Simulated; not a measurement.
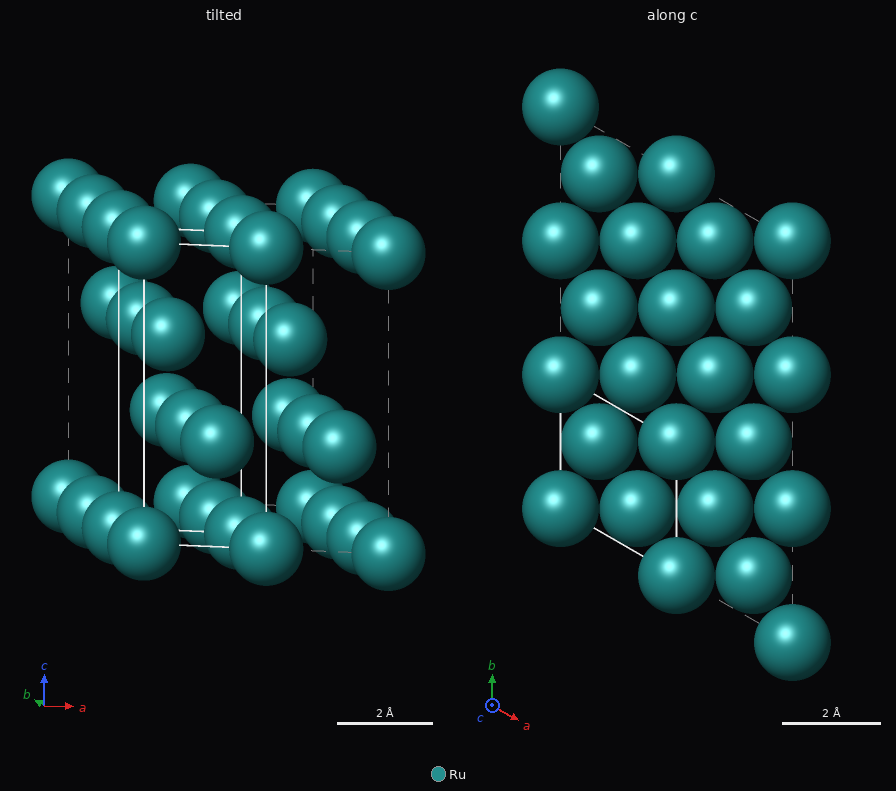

The crystal in a spheres-only representation, seen slightly off an axis and along the c axis. The solid frame is a single conventional unit cell within a 2×3×1 block.

Ru, space group R-3m (No. 166), a = 2.74 Å, b = 2.74 Å, c = 6.45 Å, α = 90.00°, β = 90.00°, γ = 120.00°.

Computed with DFT PBEsol, scalar-relativistic, plane waves, PAW. Settings: plane-wave cutoff 420 eV, k-points about 0.22 Å⁻¹ apart, Gaussian smearing of 0.1 eV, no spin polarisation.

What does the calculation say: metal or gapped?

Answer. No gap: in this calculation bands cross the Fermi level.

State the hydrostatic pressure.

Answer. The computed pressure is -13.5 GPa (stretched: it would shrink). The stress isn't hydrostatic: its largest component is 20.4 GPa in size.

It derives from a structure based on an entry of the Crystallography Open Database. The cell was then strained or its atoms displaced on purpose. The program was used for an electronic-structure calculation on it.

At this level of theory the cell isn't at rest (stretched, at -14 GPa), so its distances can differ from those at equilibrium, the more so the softer the solid.

Timing: the PBEsol single point behind this took 5 s on one thread (processor not recorded). The program was a development build.
